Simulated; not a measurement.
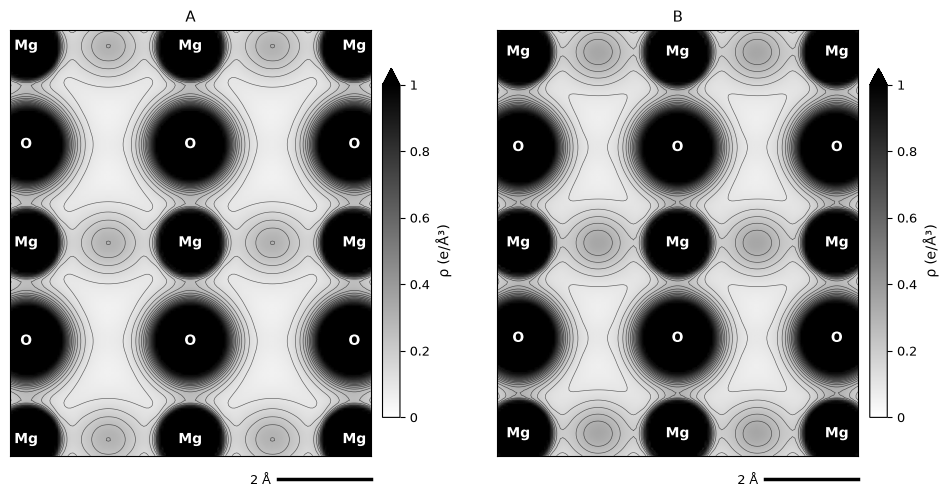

MgO. The valence electron density of two cells that differ in size, on the (100) plane of each (indices in the axes of the calculation cell), at one length scale and on one colour scale; one has 10.5 and the other 11.5 Å³ an atom.

Theory: DFT PBE, scalar-relativistic, plane waves, PAW.

The density is the valence pseudo-density of a PAW calculation; it isn't the true density close to the nuclei.

The larger cell:

```yaml
crystal:
  lattice:
    - [3.53867, 0.00000, 0.00000]
    - [-1.76934, 3.06458, 0.00000]
    - [0.00000, 0.00000, 4.24071]
  atoms:
    - { symbol: Mg, position: [0.66667, 0.33333, 0.75000] }
    - { symbol: Mg, position: [0.33333, 0.66667, 0.25000] }
    - { symbol: O, position: [0.66667, 0.33333, 0.25000] }
    - { symbol: O, position: [0.33333, 0.66667, 0.75000] }
```

The smaller cell: a = 3.434 Å, b = 3.434 Å, c = 4.115 Å, α = 90.00°, β = 90.00°, γ = 120.00°.

> Which is the denser cell? Describe the effect of the change.

Panel B is the smaller cell, by 9 % in volume. From the larger cell to the smaller, one Mg–O contact goes from 2.12 to 2.06 Å, and the density at its midpoint from 0.32 to 0.38 e/Å³; the pressure goes from −1.3 to 12 GPa; the Kohn–Sham gap goes from 3.2 eV to 3.7 eV.

Timing: of two timed runs behind this (PBE single point; inputs of 4 atoms), the shorter needed 3.1 s of wall time and the longer 3.2 s, on one thread of Intel Xeon at 2.5 GHz (Skylake/Cascade Lake). Launch command: `dft run input.yaml --threads 1 --pin off --max-ram 2560MiB --backend cpu --events-out ev --progress --plain --runs-dir out`. The hosts were shared with other jobs. The program was a development build.
